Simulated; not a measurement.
Single-point calculation of Ga₄CuAs₄ (part 2 of 2)

Ga₄CuAs₄ (slab, 9 atoms in the cell); DFT PBE+D3(BJ), scalar-relativistic, plane waves, PAW, PAW set soft_1, spin-polarised; cutoff 420 eV, 9×9×1 k-mesh, Gaussian smearing of 0.05 eV, collinear spins. The structure derives from a Materials Project entry.

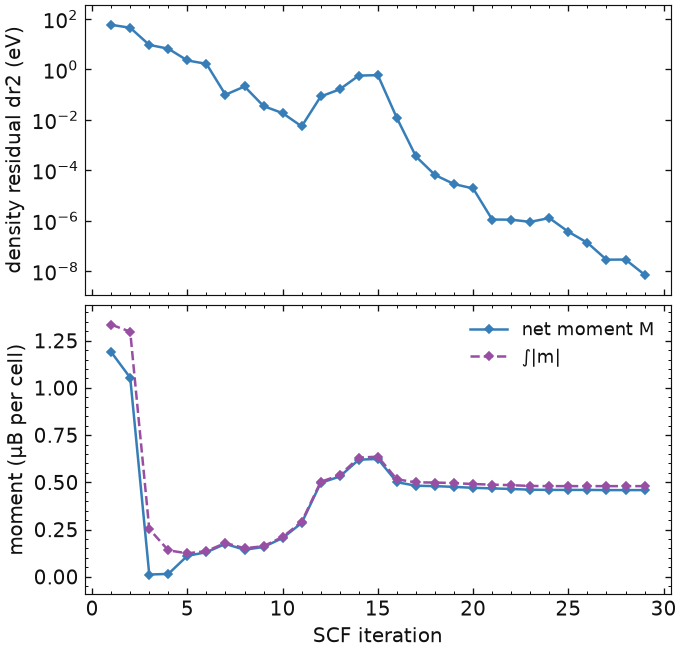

Fig. 1: Convergence of the self-consistent field: density residual dr2 and magnetic moment against the SCF iteration. The residual falls unevenly and jumps up by a factor of two or more 3 times on the way down. The net moment goes from 1.2 to 0.5 μB per cell.

```
SCF converged after 29 iterations
Magnetization: 0.4593 μB (65.7297 up, 65.2703 down)
Absolute magnetization: 0.4787 μB (∫|ρ↑−ρ↓|, with the PAW one-centre terms)
Spin contamination: 0.0254 ħ² per cell (⟨S²⟩ above its minimum at these occupations)
Per-site moments (μB) at R_I (Å): [(0.12138890430376587, 1.0126880908143934), (0.006994816249375879, 1.0126880908143934), (0.05078176523601003, 1.0126880908143934), (0.004435257957481682, 1.0126880908143934), (0.012699292092392565, 1.0072190703755588), (0.0017766542313748205, 1.0072190703755588), (0.0031513058164380175, 1.003351139606367), (0.00043306879133624826, 1.003351139606367), (0.007423504310707491, 1.3079854318907993)]
Free energy (F): -41182.906356 eV
Harris-Foulkes:  -41182.906356 eV  (|F-HF|=7.74e-9)
Internal energy: -41182.898007 eV  (E = F + TS)
E sigma→0 (E₀):  -41182.902182 eV
Entropy (-TS):   -0.008349 eV (-0.928 meV/atom)
Fermi energy:    1.589035 eV
Dipole field:    D = 0.041264 V/Å  (p = 0.088972 e·Å, saw-weighted, corrected)
Work function:   Φ+ = 4.4885 eV   Φ− = 5.6504 eV
Levels:          The Fermi level and band energies are counted from a zero that moves with the ramp; work functions are not
--- Per-component energies (eV) ---
  E_band       = -2582.959468
  E_kinetic    = 1092.743377
  E_local      = -121962.329113  (includes V_loc(G=0)·N_el)
  E_nonlocal   = -1037.814638
  E_hartree    = 61380.131298
  E_xc         = -596.725818
  E_vxc        = -597.933176  (∫ρ·V_xc dr)
  E_paw        = -17846.112720  (= ΣΔE_a)
  E_vpaw       = -2839.738030  (= ΣTr[D̂ρ^β])
  E_aug_tail   = 0.000080  (compensation charges beyond the density's cutoff)
  E_efield     = 0.001836  (sawtooth field / dipole correction)
  E_vefield    = 1.835296  (∫n·V_field dr)
  E_ewald      = 37789.633156
  E_disp       = -2.425465  (pairwise vdW)
  E_smearing   = -0.008349  (= −TS)
  E_closure    = 0.000000  (closes the sum)
  Σ components = -41182.906356   (vs F -41182.906356, Δ=0.00e0)
--- Forces (eV/Å), atoms counted from 1 ---
  atom   1  As    -0.00136875    -0.00007323    -0.15414540
  atom   2  Ga     0.00066863     0.00034315    -0.15611996
  atom   3  As     0.00262718    -0.00176338     0.33147892
  atom   4  Ga    -0.00013287     0.00154824     0.05341274
  atom   5  As    -0.00037292     0.00031499    -0.19165658
  atom   6  Ga    -0.00278064     0.01734117     0.37939763
  atom   7  As     0.00149403     0.01072720    -0.28933522
  atom   8  Ga    -0.09273213     0.14048190     1.01039814
  atom   9  Cu     0.09259840    -0.16892104    -0.98344338
  max |Σ_I F_I| component: 1.31e-5 eV/Å
--- Band table (eV; the first three rows and the last of 82) ---
  k-point 0 ↑: bands = ["-109.0019", "-66.4905", "-66.3900", "-66.3825", "-33.8408", "-33.8372", "-33.8350", "-33.8279", "-33.8270", "-33.7431", "-33.7430", "-33.7421", "-33.7337", "-33.7334", "-33.5220", "-33.5160", "-33.5158", "-33.5072", "-33.5070", "-32.9358", "-32.9358", "-32.9224", "-32.9224", "-32.9214", "-13.4259", "-13.3833", "-13.3697", "-13.3627", "-13.3581", "-13.3570", "-13.3094", "-13.3010", "-13.2955", "-13.2949", "-13.1716", "-13.1148", "-13.1146", "-13.0553", "-13.0551", "-12.6939", "-12.6095", "-12.6094", "-12.5524", "-12.5523", "-11.0014", "-10.5126", "-10.0021", "-9.2466", "-4.4315", "-3.1062", "-1.4827", "-0.0966", "0.4285", "0.4343", "0.5177", "0.7550", "0.7553", "0.7850", "0.7935", "0.8451", "0.8636", "0.9883", "1.2198", "1.2219", "1.9174", "1.9175", "2.3269", "2.3823", "2.9957", "3.4661", "3.7280", "5.2968", "5.3004", "5.5529", "5.8450", "5.8474", "6.1791", "6.3858", "6.3901", "6.5775"]
  k-point 1 ↑: bands = ["-109.0019", "-66.4905", "-66.3900", "-66.3825", "-33.8408", "-33.8372", "-33.8351", "-33.8278", "-33.8270", "-33.7431", "-33.7429", "-33.7420", "-33.7337", "-33.7333", "-33.5219", "-33.5160", "-33.5158", "-33.5071", "-33.5070", "-32.9358", "-32.9357", "-32.9225", "-32.9224", "-32.9213", "-13.4320", "-13.3911", "-13.3649", "-13.3603", "-13.3561", "-13.3538", "-13.3086", "-13.3021", "-13.2972", "-13.2943", "-13.1713", "-13.1185", "-13.1118", "-13.0567", "-13.0547", "-12.6908", "-12.6151", "-12.6069", "-12.5537", "-12.5514", "-10.8771", "-10.3942", "-9.8915", "-9.1361", "-4.3903", "-3.1220", "-1.6324", "-0.6029", "-0.3613", "-0.1041", "0.1933", "0.2311", "0.6016", "0.6349", "0.7524", "0.7690", "0.7868", "0.8004", "0.8993", "1.0152", "1.4242", "1.7069", "2.6654", "3.2507", "3.7526", "4.1846", "4.3085", "5.1251", "5.5110", "5.6514", "5.7992", "6.1442", "6.2459", "6.3964", "6.7173", "6.8339"]
  k-point 2 ↑: bands = ["-109.0019", "-66.4905", "-66.3900", "-66.3825", "-33.8406", "-33.8371", "-33.8351", "-33.8275", "-33.8270", "-33.7432", "-33.7426", "-33.7418", "-33.7338", "-33.7332", "-33.5217", "-33.5162", "-33.5157", "-33.5071", "-33.5068", "-32.9359", "-32.9353", "-32.9226", "-32.9223", "-32.9210", "-13.4464", "-13.4106", "-13.3566", "-13.3549", "-13.3482", "-13.3463", "-13.3075", "-13.3028", "-13.3006", "-13.2922", "-13.1766", "-13.1217", "-13.1051", "-13.0604", "-13.0523", "-12.6857", "-12.6267", "-12.6014", "-12.5571", "-12.5480", "-10.5214", "-10.0581", "-9.5823", "-8.8256", "-4.3922", "-3.4226", "-2.4915", "-1.8151", "-1.6483", "-0.9567", "-0.2949", "-0.0856", "0.1454", "0.5050", "0.5644", "0.6624", "0.7375", "0.7819", "0.8013", "0.8318", "1.2585", "1.3821", "2.6038", "3.5119", "3.8319", "4.3292", "4.6296", "5.5559", "5.7240", "6.2909", "6.3474", "6.4237", "6.9607", "7.1098", "7.1451", "7.3825"]
  k-point 40 ↓: bands = ["-109.0000", "-66.4887", "-66.3877", "-66.3804", "-33.8393", "-33.8366", "-33.8342", "-33.8270", "-33.8259", "-33.7413", "-33.7403", "-33.7371", "-33.7307", "-33.7302", "-33.5081", "-33.5070", "-33.5030", "-33.4965", "-33.4960", "-32.9289", "-32.9277", "-32.8878", "-32.8875", "-32.8757", "-13.4635", "-13.4389", "-13.3534", "-13.3456", "-13.3386", "-13.3334", "-13.3128", "-13.3041", "-13.2898", "-13.2876", "-13.1907", "-13.1137", "-13.0965", "-13.0626", "-13.0449", "-12.6772", "-12.6264", "-12.5940", "-12.5570", "-12.5362", "-9.6325", "-9.2466", "-8.8940", "-7.9893", "-5.0283", "-4.6497", "-4.2033", "-3.5355", "-2.0135", "-1.3732", "-1.0686", "-0.7651", "-0.4647", "-0.0930", "0.2656", "0.5903", "0.6609", "0.6946", "0.7709", "0.8730", "1.3169", "1.5629", "2.8206", "3.7039", "4.0035", "4.3626", "4.7873", "5.1324", "5.4049", "5.8739", "6.0211", "6.6738", "7.0370", "7.2229", "7.7169", "8.0795"]
--- Löwdin populations: 9 sites ---
  site symbol       q [e]    m [muB]
     0     As     15.0210     0.3070
     1     Ga     12.9488    -0.0083
     2     As     15.0095     0.1048
     3     Ga     12.9240     0.0065
     4     As     15.0326     0.0250
     5     Ga     12.9249     0.0033
     6     As     15.0254     0.0059
     7     Ga     12.9857     0.0010
     8     Cu     18.9287     0.0127
  spilling = 0.001523 (of n_electrons = 131.000000)
```

### File populations.tsv
```
# site	symbol	l	j	q_up	q_dn
# orbitals = lowdin
# n_electrons = 131.000000
# spilling = 0.001523
0	As	0_4S	-	0.798562	0.791206
0	As	1_4P	-	1.865712	1.565997
0	As	2_3D	-	4.999731	4.999753
1	Ga	0_4S	-	0.560402	0.564319
1	Ga	1_4P	-	0.914102	0.919553
1	Ga	2_3D	-	4.995719	4.994665
2	As	0_4S	-	0.745999	0.740785
2	As	1_4P	-	1.811555	1.711910
2	As	2_3D	-	4.999643	4.999654
3	Ga	0_4S	-	0.563107	0.565244
3	Ga	1_4P	-	0.906177	0.897827
3	Ga	2_3D	-	4.995954	4.995713
4	As	0_4S	-	0.735599	0.734695
4	As	1_4P	-	1.793594	1.769449
4	As	2_3D	-	4.999630	4.999632
5	Ga	0_4S	-	0.566573	0.567071
5	Ga	1_4P	-	0.901557	0.897819
5	Ga	2_3D	-	4.995953	4.995897
6	As	0_4S	-	0.740806	0.740537
6	As	1_4P	-	1.775191	1.769517
6	As	2_3D	-	4.999654	4.999654
7	Ga	0_4S	-	0.604218	0.604775
7	Ga	1_4P	-	0.892533	0.890960
7	Ga	2_3D	-	4.996596	4.996581
8	Cu	0_3S	-	0.997036	0.997038
8	Cu	0_4S	-	0.524243	0.513244
8	Cu	1_3P	-	2.999500	2.999498
8	Cu	2_3D	-	4.949918	4.948246
```

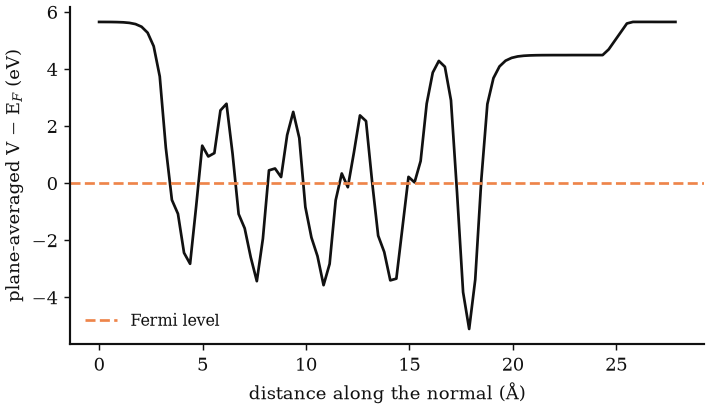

Fig. 2: Plane average of the electrostatic potential energy of an electron across the cell, from the Fermi level. The vacuum level lies 4.49 eV above the Fermi level on the upper side and 5.65 eV on the lower.

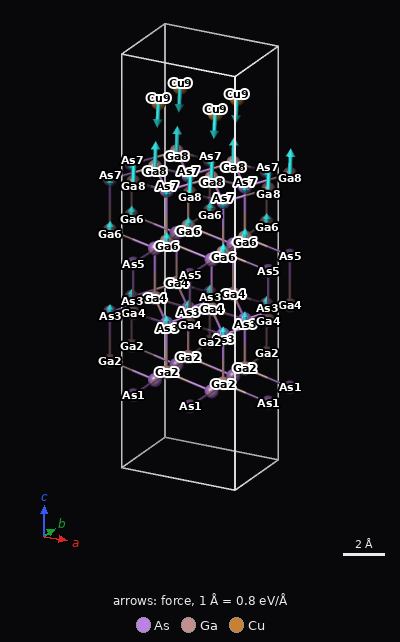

Fig. 3: Forces on the atoms as teal arrows (ball-and-stick view of the 2 × 2 repeat of the cell, with the vacuum cut short, seen slightly off an axis; neighbours outside the cell are drawn fainter; atoms are numbered from 1 in the order of the input); the smallest are left out. The largest act on Ga8 (1.02 eV/Å); Cu9 (1.00 eV/Å); Ga6 (0.38 eV/Å); As3 (0.33 eV/Å). The geometry is not a stationary point of this energy.

This output came from the following input.

### The input
```yaml
crystal:
  lattice:
    - [3.9999822066, 0.0, 0.0]
    - [-1.9999911033, 3.4640862056, 0.0]
    - [0.0, 0.0, 28.1580515867]
  atoms:
    - { symbol: As, position: [0.3333333333, 0.6666666667, 0.1420552835] }
    - { symbol: Ga, position: [0.6666666667, 0.3333333333, 0.171635251] }
    - { symbol: As, position: [0.6666666667, 0.3333333333, 0.2592233464] }
    - { symbol: Ga, position: [0.3333333333, 0.6666666667, 0.2888033139] }
    - { symbol: As, position: [0.3333333333, 0.6666666667, 0.3778379586] }
    - { symbol: Ga, position: [0.6666666667, 0.3333333333, 0.4059998582] }
    - { symbol: As, position: [0.6666666667, 0.3333333333, 0.4969956223] }
    - { symbol: Ga, position: [0.3333333333, 0.6666666667, 0.5241148004] }
    - { symbol: Cu, position: [0.3333333333, 0.8333333333, 0.6342076451], spin: 1.0 }
basis:
  ecutwfc: 420
kpoints:
  mp_grid: { grid: [9, 9, 1] }
hamiltonian:
  xc: pbe
  pseudopotentials: { kind: paw, paw: { folder: soft_1 } }
  dispersion: d3bj
scf:
  occupations: { method: gaussian, width: 0.05 }
output:
  forces: true
  eigenvalues: true
  populations: true
magnetization:
  spin_polarized: true
efield:
  axis: 3
  dipole_correction: true
  ramp_width: 0.04
```

Launch command:
```bash
dft run input.yaml --threads 4 --pin off --max-ram 12288MiB --backend cpu --events-out ev --progress --plain --runs-dir out
```

### Summary

- outcome: converged
- electrons treated: 131
- free energy: −41182.9064 eV
- work function, top face: 4.49 eV
- work function, bottom face: 5.65 eV
- Fermi energy: 1.589 eV
- gap on the k-point mesh: none (metallic)
- net moment of the cell: 0.46 μB
- integrated absolute moment: 0.48 μB
- work function (upper face): 4.49 eV
- largest force (length of the vector): 1.024 eV/Å
- hardware: 4 threads of Arm Neoverse V1, 24 GiB of memory available, shared host
- wall time: 3.3 min (CPU time 13 min)
- peak memory: 2 GiB
